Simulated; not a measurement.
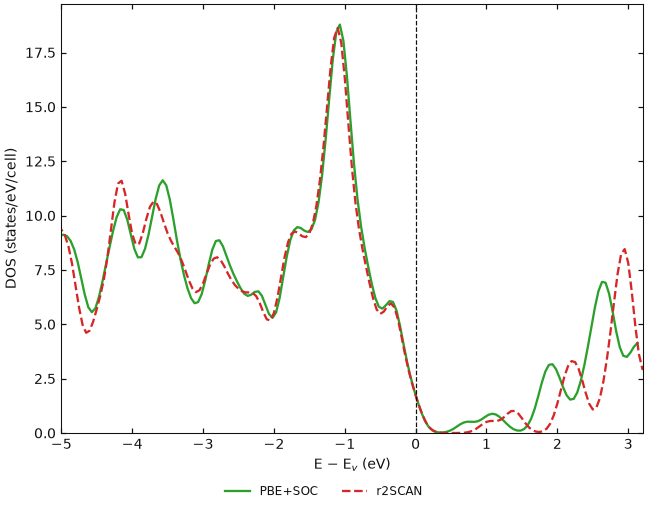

Total densities of states of WO3, space group P6/mmm (No. 191), 12 atoms in the cell, by two methods on the same cell. The curves are built from the levels of the k mesh with Gaussians 0.3 eV wide, which also blur the band edges. Each is counted from its own valence-band top.

**How do the methods compare?**

PBE+SOC gives a gap of 0.62 eV and r2SCAN gives a gap of 0.97 eV.

Settings. PBE+SOC: DFT, PBE with spin-orbit coupling, plane waves, PAW, 6×6×6 k mesh, 420 eV cutoff, Fermi-Dirac smearing of 0.02 eV. r2SCAN: DFT, r2SCAN, plane waves, PAW, no spin polarisation, 6×6×6 k mesh, 500 eV cutoff.

Of two timed runs behind this (inputs of 12 atoms), the shorter needed 22 s of wall time and the longer 1.9 min, on 4 threads of Arm Neoverse N1. The hosts were shared with other jobs. The program was a development build.
